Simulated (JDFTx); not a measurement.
**Geometry relaxation of Ge (part 2 of 2)**

Ge (I4₁/amd, 2 atoms in the cell); Kohn-Sham DFT of a periodic cell, PBE with D2, PseudoDojo-SR-PBE-0.5-standard, no spin polarisation (JDFTx 1.7.0 (patched build)); cutoff 1061.24 eV, 7×7×7 k-mesh, fermi-dirac of 0.05 eV. The structure derives from a Materials Project entry.

Geometry of the input (Å; fractional positions):
```
-2.5745  2.5745  1.3974
2.5745  -2.5745  1.3974
2.5745  2.5745  -1.3974
Ge 0.5000  0.5000  0.0000
Ge 0.2500  0.7500  0.5000
```

Log, continued:
```
# Strain tensor in Cartesian coordinates:
[   -0.0195863            0            0  ]
[            0   -0.0195863            0  ]
[            0            0    0.0346283  ]

# Stress tensor in Cartesian coordinates [Eh/a0^3]:
[ -5.28578e-05            0            0  ]
[            0 -5.28578e-05            0  ]
[            0            0  3.81263e-05  ]

# Ionic positions in lattice coordinates:
ion Ge   0.500000000000000   0.500000000000000  -0.000000000000000 1
ion Ge   0.250000000000000   0.750000000000000   0.500000000000000 1

# Forces in Cartesian coordinates:
force Ge   0.000000000000000   0.000000000000000   0.000000000000000 1
force Ge   0.000000000000000  -0.000000000000000  -0.000000000000000 1

# Energy components:
   Eewald =     -112.1923939746647534
       EH =       45.0180678756811545
     Eloc =     -107.6315937422027815
      Enl =      -94.3152140012327465
     EvdW =       -0.0293484406005682
      Exc =      -43.6576381305180163
 Exc_core =       18.8142540201353015
       KE =      134.1522089877062172
-------------------------------------
     Etot =     -159.8416574056961963
       TS =        0.0001886055637417
-------------------------------------
        F =     -159.8418460112599462

LatticeMinimize: Iter:   2  F: -159.841846011259946  |grad|_K:  3.312e-03  alpha:  1.000e+00  linmin:  8.977e-01

#--- Lowdin population analysis ---
# oxidation-state Ge +0.027 +0.027

-------- Electronic minimization -----------
Will mix electronic density at each iteration.
	FillingsUpdate:  mu: +0.456735268  nElectrons: 28.000000
	FillingsUpdate:  mu: +0.449036715  nElectrons: 28.000000
SCF: Cycle:  0   F: -159.841937402979624   dF: -4.867e-04   |Residual|: 3.289e-03   |deigs|: 1.669e-04
	FillingsUpdate:  mu: +0.449007349  nElectrons: 28.000000
SCF: Cycle:  1   F: -159.841944111700116   dF: -6.709e-06   |Residual|: 1.695e-03   |deigs|: 2.614e-04
	FillingsUpdate:  mu: +0.448975971  nElectrons: 28.000000
[... 6 further cycles ...]
SCF: Cycle:  8   F: -159.841946206620406   dF: -8.354e-10   |Residual|: 2.013e-06   |deigs|: 4.073e-06
	FillingsUpdate:  mu: +0.448978484  nElectrons: 28.000000
SCF: Cycle:  9   F: -159.841946206765755   dF: -1.453e-10   |Residual|: 1.895e-06   |deigs|: 2.578e-06
SCF: Converged (|Delta E|<1.000000e-09 for 2 iters).

Setting wave functions to eigenvectors of Hamiltonian
# Lattice vectors:
R =
[     -4.81871      4.81871      4.81871  ]
[      4.81871     -4.81871      4.81871  ]
[      2.71065      2.71065     -2.71065  ]
unit cell volume = 251.765

# Strain tensor in Cartesian coordinates:
[  -0.00953063            0            0  ]
[            0  -0.00953063            0  ]
[            0            0    0.0264796  ]

# Stress tensor in Cartesian coordinates [Eh/a0^3]:
[  2.90627e-05            0            0  ]
[            0  2.90627e-05            0  ]
[            0            0  6.80187e-06  ]

# Ionic positions in lattice coordinates:
ion Ge   0.500000000000000   0.500000000000000  -0.000000000000000 1
ion Ge   0.250000000000000   0.750000000000000   0.500000000000000 1

# Forces in Cartesian coordinates:
force Ge   0.000000000000000   0.000000000000000   0.000000000000000 1
force Ge   0.000000000000000   0.000000000000000  -0.000000000000000 1

# Energy components:
   Eewald =     -111.7581163250979017
       EH =       45.2528663571663685
     Eloc =     -108.2906518369944138
      Enl =      -94.3232090444294329
     EvdW =       -0.0288508094384322
      Exc =      -43.6493982849378881
 Exc_core =       18.8142544059866772
       KE =      134.1413748148152081
-------------------------------------
     Etot =     -159.8417307229298103
       TS =        0.0002154838359525
-------------------------------------
        F =     -159.8419462067657548

LatticeMinimize: Iter:   3  F: -159.841946206765755  |grad|_K:  1.665e-03  alpha:  1.000e+00  linmin:  7.891e-01

#--- Lowdin population analysis ---
# oxidation-state Ge +0.027 +0.027

-------- Electronic minimization -----------
Will mix electronic density at each iteration.
	FillingsUpdate:  mu: +0.448978484  nElectrons: 28.000000
	FillingsUpdate:  mu: +0.454360543  nElectrons: 28.000000
SCF: Cycle:  0   F: -159.841971461539856   dF: -6.958e-05   |Residual|: 9.127e-04   |deigs|: 2.170e-05
	FillingsUpdate:  mu: +0.454333767  nElectrons: 28.000000
SCF: Cycle:  1   F: -159.841972079434015   dF: -6.179e-07   |Residual|: 4.463e-04   |deigs|: 1.877e-04
	FillingsUpdate:  mu: +0.454307783  nElectrons: 28.000000
[... 4 further cycles ...]
SCF: Cycle:  6   F: -159.841972353035914   dF: -4.143e-10   |Residual|: 2.932e-06   |deigs|: 3.854e-06
	FillingsUpdate:  mu: +0.454305542  nElectrons: 28.000000
SCF: Cycle:  7   F: -159.841972353110975   dF: -7.506e-11   |Residual|: 2.565e-06   |deigs|: 1.243e-06
SCF: Converged (|Delta E|<1.000000e-09 for 2 iters).

Setting wave functions to eigenvectors of Hamiltonian
# Lattice vectors:
R =
[     -4.80015      4.80015      4.80015  ]
[      4.80015     -4.80015      4.80015  ]
[      2.70845      2.70845     -2.70845  ]
unit cell volume = 249.626

# Strain tensor in Cartesian coordinates:
[   -0.0133455            0            0  ]
[            0   -0.0133455            0  ]
[            0            0    0.0256437  ]

# Stress tensor in Cartesian coordinates [Eh/a0^3]:
[  -2.8059e-06            0            0  ]
[            0  -2.8059e-06            0  ]
[            0            0 -2.21846e-06  ]

# Ionic positions in lattice coordinates:
ion Ge   0.500000000000000   0.500000000000000  -0.000000000000000 1
ion Ge   0.250000000000000   0.750000000000000   0.500000000000000 1

# Forces in Cartesian coordinates:
force Ge   0.000000000000000   0.000000000000000   0.000000000000000 1
force Ge  -0.000000000000000  -0.000000000000000  -0.000000000000000 1

# Energy components:
   Eewald =     -112.0719414310104582
       EH =       45.0747169100320022
     Eloc =     -107.8045094317198931
      Enl =      -94.3199946607875575
     EvdW =       -0.0290974200594575
      Exc =      -43.6545326448827780
 Exc_core =       18.8142542720279344
       KE =      134.1493391473755423
-------------------------------------
     Etot =     -159.8417652590246121
       TS =        0.0002070940863763
-------------------------------------
        F =     -159.8419723531109753

LatticeMinimize: Iter:   4  F: -159.841972353110975  |grad|_K:  1.801e-04  alpha:  1.000e+00  linmin:  9.354e-01

#--- Lowdin population analysis ---
# oxidation-state Ge +0.027 +0.027

-------- Electronic minimization -----------
Will mix electronic density at each iteration.
	FillingsUpdate:  mu: +0.454305542  nElectrons: 28.000000
	FillingsUpdate:  mu: +0.453735709  nElectrons: 28.000000
SCF: Cycle:  0   F: -159.841972641094429   dF: -6.203e-07   |Residual|: 7.158e-05   |deigs|: 1.075e-06
	FillingsUpdate:  mu: +0.453739492  nElectrons: 28.000000
SCF: Cycle:  1   F: -159.841972660760462   dF: -1.967e-08   |Residual|: 3.999e-05   |deigs|: 1.827e-05
	FillingsUpdate:  mu: +0.453744415  nElectrons: 28.000000
SCF: Cycle:  2   F: -159.841972666639521   dF: -5.879e-09   |Residual|: 2.050e-05   |deigs|: 2.226e-05
	FillingsUpdate:  mu: +0.453743891  nElectrons: 28.000000
SCF: Cycle:  3   F: -159.841972667621832   dF: -9.823e-10   |Residual|: 1.340e-05   |deigs|: 3.376e-06
	FillingsUpdate:  mu: +0.453744662  nElectrons: 28.000000
SCF: Cycle:  4   F: -159.841972667916650   dF: -2.948e-10   |Residual|: 5.189e-06   |deigs|: 4.526e-06
SCF: Converged (|Delta E|<1.000000e-09 for 2 iters).

Setting wave functions to eigenvectors of Hamiltonian
# Lattice vectors:
R =
[     -4.80168      4.80168      4.80168  ]
[      4.80168     -4.80168      4.80168  ]
[      2.70915      2.70915     -2.70915  ]
unit cell volume = 249.85

# Strain tensor in Cartesian coordinates:
[   -0.0130326            0            0  ]
[            0   -0.0130326            0  ]
[            0            0    0.0259118  ]

# Stress tensor in Cartesian coordinates [Eh/a0^3]:
[  -2.5278e-07            0            0  ]
[            0  -2.5278e-07            0  ]
[            0            0 -6.88229e-07  ]

# Ionic positions in lattice coordinates:
ion Ge   0.500000000000000   0.500000000000000  -0.000000000000000 1
ion Ge   0.250000000000000   0.750000000000000   0.500000000000000 1

# Forces in Cartesian coordinates:
force Ge   0.000000000000000   0.000000000000000  -0.000000000000000 1
force Ge  -0.000000000000000  -0.000000000000000  -0.000000000000000 1

# Energy components:
   Eewald =     -112.0385766007301811
       EH =       45.0937660750235025
     Eloc =     -107.8563201833224099
      Enl =      -94.3202301399152390
     EvdW =       -0.0290740343762666
      Exc =      -43.6539937685028576
 Exc_core =       18.8142542896197789
       KE =      134.1484090430453193
-------------------------------------
     Etot =     -159.8417653191583554
       TS =        0.0002073487583070
-------------------------------------
        F =     -159.8419726679166502

LatticeMinimize: Iter:   5  F: -159.841972667916650  |grad|_K:  3.076e-05  alpha:  1.000e+00  linmin: -8.451e-01

#--- Lowdin population analysis ---
# oxidation-state Ge +0.027 +0.027

-------- Electronic minimization -----------
Will mix electronic density at each iteration.
	FillingsUpdate:  mu: +0.453744662  nElectrons: 28.000000
	FillingsUpdate:  mu: +0.453647102  nElectrons: 28.000000
SCF: Cycle:  0   F: -159.841972653759854   dF: -6.606e-09   |Residual|: 1.237e-05   |deigs|: 2.904e-06
	FillingsUpdate:  mu: +0.453647903  nElectrons: 28.000000
SCF: Cycle:  1   F: -159.841972670093412   dF: -1.633e-08   |Residual|: 1.251e-05   |deigs|: 4.110e-06
	FillingsUpdate:  mu: +0.453648304  nElectrons: 28.000000
SCF: Cycle:  2   F: -159.841972670196554   dF: -1.031e-10   |Residual|: 9.403e-06   |deigs|: 2.270e-06
	FillingsUpdate:  mu: +0.453649646  nElectrons: 28.000000
SCF: Cycle:  3   F: -159.841972670289238   dF: -9.268e-11   |Residual|: 4.057e-06   |deigs|: 5.004e-06
SCF: Converged (|Delta E|<1.000000e-09 for 2 iters).

Setting wave functions to eigenvectors of Hamiltonian
# Lattice vectors:
R =
[     -4.80181      4.80181      4.80181  ]
[      4.80181     -4.80181      4.80181  ]
[      2.70941      2.70941     -2.70941  ]
unit cell volume = 249.888

# Strain tensor in Cartesian coordinates:
[   -0.0130043            0            0  ]
[            0   -0.0130043            0  ]
[            0            0     0.026008  ]

# Stress tensor in Cartesian coordinates [Eh/a0^3]:
[  8.61408e-08            0            0  ]
[            0  8.61408e-08            0  ]
[            0            0   4.9422e-08  ]

# Ionic positions in lattice coordinates:
ion Ge   0.500000000000000   0.500000000000000  -0.000000000000000 1
ion Ge   0.250000000000000   0.750000000000000   0.500000000000000 1

# Forces in Cartesian coordinates:
force Ge  -0.000000000000000   0.000000000000000  -0.000000000000000 1
force Ge  -0.000000000000000  -0.000000000000000   0.000000000000000 1

# Energy components:
   Eewald =     -112.0328367058635308
       EH =       45.0971211061725157
     Eloc =     -107.8653271215041087
      Enl =      -94.3202844471086905
     EvdW =       -0.0290708142761771
      Exc =      -43.6539116232698561
 Exc_core =       18.8142542911716824
       KE =      134.1482898976512104
-------------------------------------
     Etot =     -159.8417654170269486
       TS =        0.0002072532622791
-------------------------------------
        F =     -159.8419726702892376

LatticeMinimize: Iter:   6  F: -159.841972670289238  |grad|_K:  5.215e-06  alpha:  1.000e+00  linmin:  7.127e-01
LatticeMinimize: Converged (|Delta F|<1.000000e-06 for 2 iters).

#--- Lowdin population analysis ---
# oxidation-state Ge +0.027 +0.027

Dumping 'run.eigStats' ...
	eMin: -0.456753 at state 0 ( [ +0.000000 +0.000000 +0.000000 ] spin 0 )
	HOMO: +0.452103 at state 7 ( [ +0.000000 +0.142857 +0.428571 ] spin 0 )
	mu  : +0.453650
	LUMO: +0.453723 at state 15 ( [ +0.000000 +0.428571 -0.285714 ] spin 0 )
	eMax: +0.996713 at state 35 ( [ +0.285714 -0.428571 -0.428571 ] spin 0 )
	HOMO-LUMO gap: +0.001620
	Optical gap  : +0.010856 at state 7 ( [ +0.000000 +0.142857 +0.428571 ] spin 0 )
Done!
```

Trajectory as extended XYZ (Å, eV, eV/Å), 7 frames, from step=0 to step=6:
```
2
Lattice="-2.5745 2.5745 1.3974 2.5745 -2.5745 1.3974 2.5745 2.5745 -1.3974" Properties=species:S:1:pos:R:3:forces:R:3 step=0 energy=-4349.50728
Ge    0.0000    0.0000    1.3974    0.0000   0.0000   0.0000
Ge    2.5745    0.0000    0.6987    0.0000   0.0000   0.0000
2
Lattice="-2.5616 2.5616 1.4069 2.5616 -2.5616 1.4069 2.5616 2.5616 -1.4069" Properties=species:S:1:pos:R:3:forces:R:3 step=1 energy=-4349.51373
Ge    0.0000    0.0000    1.4069    0.0000   0.0000   0.0000
Ge    2.5616    0.0000    0.7034    0.0000   0.0000   0.0000
2
Lattice="-2.5241 2.5241 1.4458 2.5241 -2.5241 1.4458 2.5241 2.5241 -1.4458" Properties=species:S:1:pos:R:3:forces:R:3 step=2 energy=-4349.51821
Ge    0.0000    0.0000    1.4458    0.0000   0.0000   0.0000
Ge    2.5241    0.0000    0.7229    0.0000   0.0000   0.0000
2
Lattice="-2.5500 2.5500 1.4344 2.5500 -2.5500 1.4344 2.5500 2.5500 -1.4344" Properties=species:S:1:pos:R:3:forces:R:3 step=3 energy=-4349.52094
Ge    0.0000    0.0000    1.4344    0.0000   0.0000   0.0000
Ge    2.5500    0.0000    0.7172    0.0000   0.0000   0.0000
2
Lattice="-2.5401 2.5401 1.4333 2.5401 -2.5401 1.4333 2.5401 2.5401 -1.4333" Properties=species:S:1:pos:R:3:forces:R:3 step=4 energy=-4349.52165
Ge    0.0000    0.0000    1.4332    0.0000   0.0000   0.0000
Ge    2.5401    0.0000    0.7166    0.0000   0.0000   0.0000
2
Lattice="-2.5409 2.5409 1.4336 2.5409 -2.5409 1.4336 2.5409 2.5409 -1.4336" Properties=species:S:1:pos:R:3:forces:R:3 step=5 energy=-4349.52166
Ge    0.0000    0.0000    1.4336    0.0000   0.0000   0.0000
Ge    2.5409    0.0000    0.7168    0.0000   0.0000   0.0000
2
Lattice="-2.5410 2.5410 1.4338 2.5410 -2.5410 1.4338 2.5410 2.5410 -1.4338" Properties=species:S:1:pos:R:3:forces:R:3 step=6 energy=-4349.52166
Ge    0.0000    0.0000    1.4338    0.0000   0.0000   0.0000
Ge    2.5410    0.0000    0.7169    0.0000   0.0000   0.0000
```

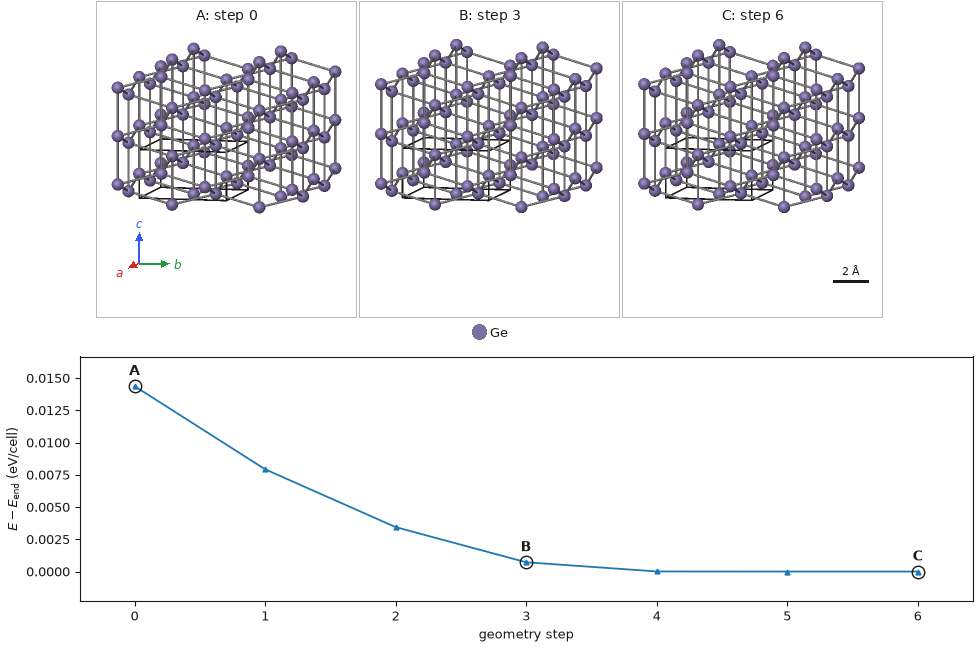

Figure 1. Frames of the relaxation (ball-and-stick view of the cell 2 times as large as that of the calculation, set on its symmetry axes, repeated 2 × 2 × 3, seen slightly off an axis) above the curves, on which the letters mark them (steps are counted from 0).

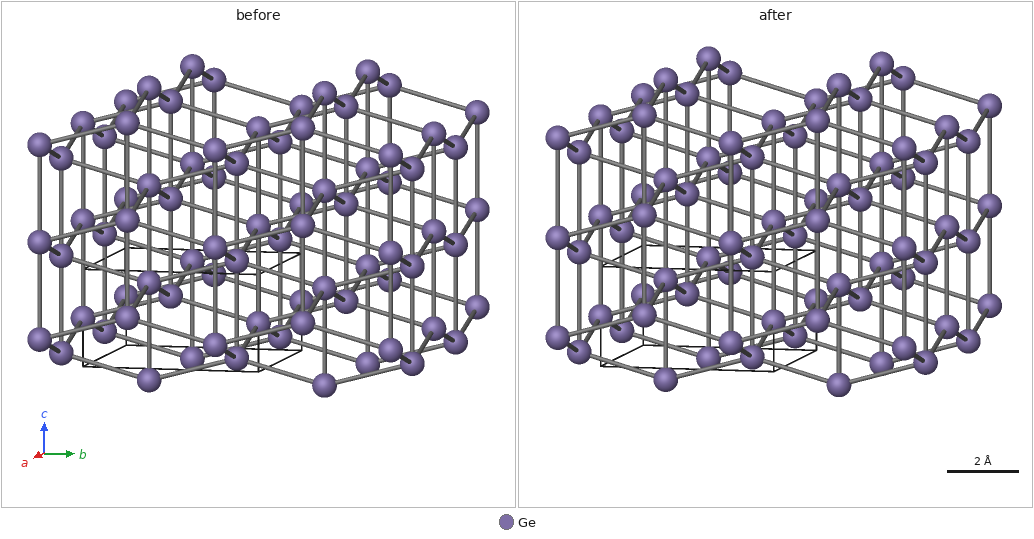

Figure 2. Before (left) and after (right) the relaxation, at one scale (ball-and-stick view of the cell 2 times as large as that of the calculation, set on its symmetry axes, repeated 2 × 2 × 3, seen slightly off an axis). After 6 geometry steps the energy has fallen by 14.4 meV per cell of the calculation. All forces vanish by symmetry, so only the cell relaxes. No atom moves by more than 0.005 Å relative to the cell. The drawn cell changes as follows: a = b 5.149 → 5.082 Å (−1.3 %), c 2.795 → 2.868 Å (+2.6 %); the volume changes by −0.1 %. Among the contacts that change: Ge1–Ge1 2.795 → 2.868 Å, Ge1–Ge2 2.668 → 2.640 Å. The space group stays I4_1/amd (No. 141). (Atoms are counted from 1 in the order of the input.)

Results in brief:

```tsv
quantity	value
outcome	converged
space group (tolerance 0.01 Å)	I4₁/amd (141)
electrons treated	28
free energy	−4349.5217 eV
Fermi energy	12.344 eV
gap on the k-point mesh	none (metallic)
pressure	0.00 GPa
final volume	37.03 Å³
largest force (length of the vector) at the end	under 0.001 eV/Å
final cell	a = 3.869 Å, b = 3.869 Å, c = 3.869 Å, α = 97.89°, β = 97.89°, γ = 136.50°
```

Points of doubt noted for this run: coarse mesh.

Hardware: one thread of Arm Neoverse V1. The host was shared with other jobs.
